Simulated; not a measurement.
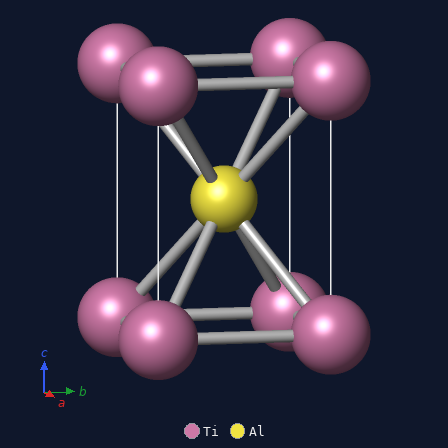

System: a slab cut from TiAl (slab content Ti₅Al₅), space group P4/mmm (No. 123). The picture shows the bulk cell.

The given structure:
```yaml
crystal:
  lattice:
    - [2.82210, 0.00000, 0.00000]
    - [0.00000, 2.82210, 0.00000]
    - [0.00000, 0.00000, 4.07680]
  atoms:
    - { symbol: Ti, position: [0.00000, 0.00000, 0.00000] }
    - { symbol: Al, position: [0.50000, 0.50000, 0.50000] }
```

Input of one of the runs behind the figure:
```
crystal:
  lattice:
    - [2.8220914054, 0.0, 0.0]
    - [0.0, 4.9582470476, 0.0]
    - [0.0, 0.0, 24.2815091388]
  atoms:
    - { symbol: Ti, position: [0.0, 0.3239558511, 0.3088770124] }
    - { symbol: Al, position: [0.5, 0.8239558511, 0.3088770124] }
    - { symbol: Ti, position: [0.0, 0.6479117022, 0.4044385062] }
    - { symbol: Al, position: [0.5, 0.1479117022, 0.4044385062] }
    - { symbol: Ti, position: [0.0, 0.9718675533, 0.5] }
    - { symbol: Al, position: [0.5, 0.4718675533, 0.5] }
    - { symbol: Ti, position: [0.0, 0.2958234044, 0.5955614938] }
    - { symbol: Al, position: [0.5, 0.7958234044, 0.5955614938] }
    - { symbol: Ti, position: [0.0, 0.6197792555, 0.6911229876] }
    - { symbol: Al, position: [0.5, 0.1197792555, 0.6911229876] }
basis:
  ecutwfc: 420
kpoints:
  mp_grid: { grid: [12, 7, 1] }
hamiltonian:
  xc: pbe
scf:
  occupations: { method: gaussian, width: 0.1 }
output:
  forces: true
  eigenvalues: true
  write_density: true
  write_potential: true
  elf: true
  volumetric_format: npy
relax:
  adjacent_minimum: "off"
  f_tol: 0.02
  max_steps: 60
efield:
  axis: 3
  dipole_correction: true
  ramp_width: 0.04
```

Launched with:
```bash
dft run input.yaml --threads 1 --pin off --max-ram 2560MiB --backend cpu --events-out ev --progress --plain --runs-dir out
```

How it was computed, with an electronic-structure code: spacing and rumpling of the atomic planes of a slab cut from the relaxed bulk cell along the Miller plane (conventional indices), bottom to top, after all atoms relax, plane waves with PAW datasets, Γ-centred k mesh. Level: PBE, no spin polarisation.

space group in which the indices count 123; Miller index h 1; Miller index k 0; Miller index l 1; top plane TiAl; bottom plane TiAl; planes 5; surface cell (1, 1); slab thickness as cut 9.28 Å; vacuum 15 Å; surface area 13.99 Å²; surface a 2.822 Å; surface b 4.958 Å; surface angle 90 °; slab atoms 10; wave cutoff 420 eV; k mesh 12×7×1; occupations Gaussian; smearing width 0.1 eV; boundary dipole corrected.

What does the calculation give for the spacing change of each pair of planes? The cases: 1–2; 2–3; 3–4; 4–5.

The least value, −0.009 Å, is that of 1–2 and 4–5, and the largest, −0.004 Å, that of 2–3 and 3–4. In rising order: 1–2 (−0.009), 4–5 (−0.009), 2–3 (−0.004), 3–4 (−0.004), in Å. The spacing to next, in Å, is 2.311 for 1–2, 2.317 for 2–3, 2.317 for 3–4 and 2.311 for 4–5.

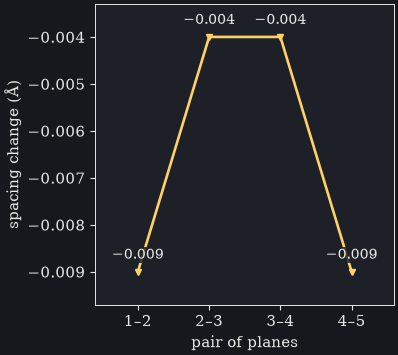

Caveats: k mesh lowers the symmetry; xc potential rough in thin density.

Wall time of the runs: PBE cell relaxation (2 atoms), 11 s on one thread of AMD EPYC 9R45 (Zen 5); PBE single point (2 runs, 2 to 10 atoms), 20 s to 2.5 min each on one thread of Intel Xeon at 2.5 GHz (Skylake/Cascade Lake); PBE relaxation (10 atoms), 8.3 min on one thread of Intel Xeon at 2.5 GHz (Skylake/Cascade Lake). Each time covers all that its run computed. The hosts were shared, so the times are rough. The program was a development build.
